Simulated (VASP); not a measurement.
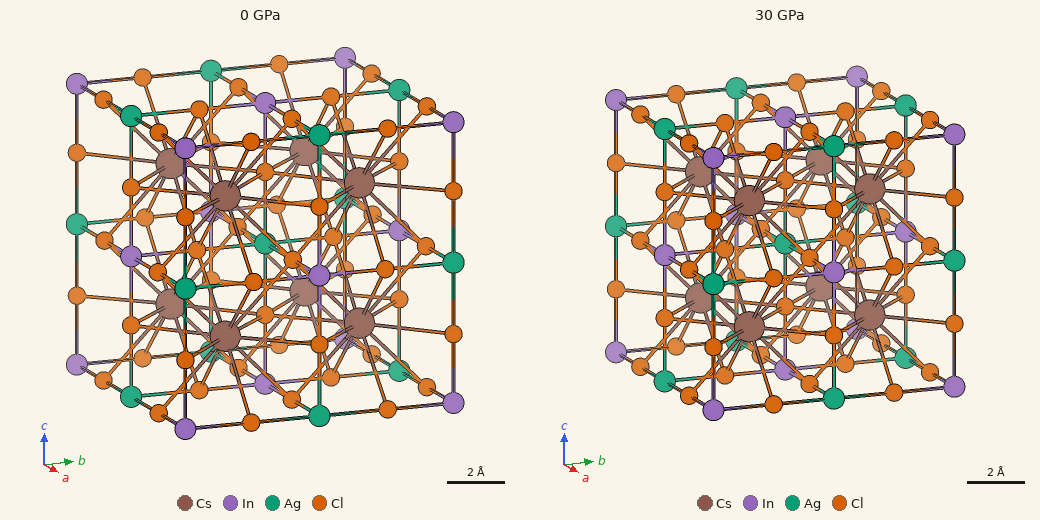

Cs₂InAgCl₆, double perovskite (elpasolite, K₂NaAlF₆ type), space group Fm-3m (No. 225), relaxed (cell and atoms) under a series of hydrostatic pressures; the conventional cell is drawn at the lowest and the highest, to one scale (sticks follow a distance rule). The start was a measured structure from the Crystallography Open Database.

Alike in all runs: VASP 6.6.1; functional LDA; VASP's PAW LDA potentials, release 64 (Cs_sv, In_d, Ag, Cl); cutoff 600 eV; k mesh 4 × 4 × 4 on the run's cell of 10 atoms; occupations fermi-dirac, width 0.05 eV; no spin polarisation; no spin-orbit coupling.

```tsv
pressure (GPa)	volume (Å³/atom)	a (Å)	gap (eV)
0.0	26.551	10.203	0.64
2.0	25.396	10.053	0.62
5.0	24.132	9.883	0.62
10.0	22.606	9.670	0.63
20.0	?	?	?
30.0	19.263	9.168	0.68
```

What equation of state do the given rows imply, and what volume does it predict for the missing row?

Answer. The fit gives V0 = 26.51 Å³/atom, B0 = 42 GPa and B0′ = 5.0, which puts the volume at 20.0 GPa at 20.60 Å³/atom. The run gave volume 20.606 Å³/atom; a 9.376 Å; gap 0.66 eV.

How does the gap move over the whole range?

Answer. It turns on the way: 0.64 eV at the start, 0.62 eV at 5 GPa and 0.68 eV at the end.

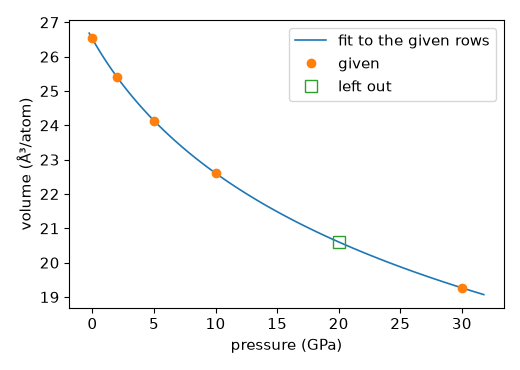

Volume against pressure, with the fit. The structure was kept in its own symmetry, so a change to another phase within this range wouldn't be seen. Gaps are the least found on the k-mesh, which can miss the band edges.

Cost: 6 timed runs behind this (LDA cell relaxation; inputs of 10 atoms) took 8.4 to 18 min of wall time each (median 12 min), on one MPI rank of Intel Xeon Platinum 8559C (Emerald Rapids). Launch command: `mpirun -np 1 vasp_std > vasp.out`. The hosts were shared with other jobs.
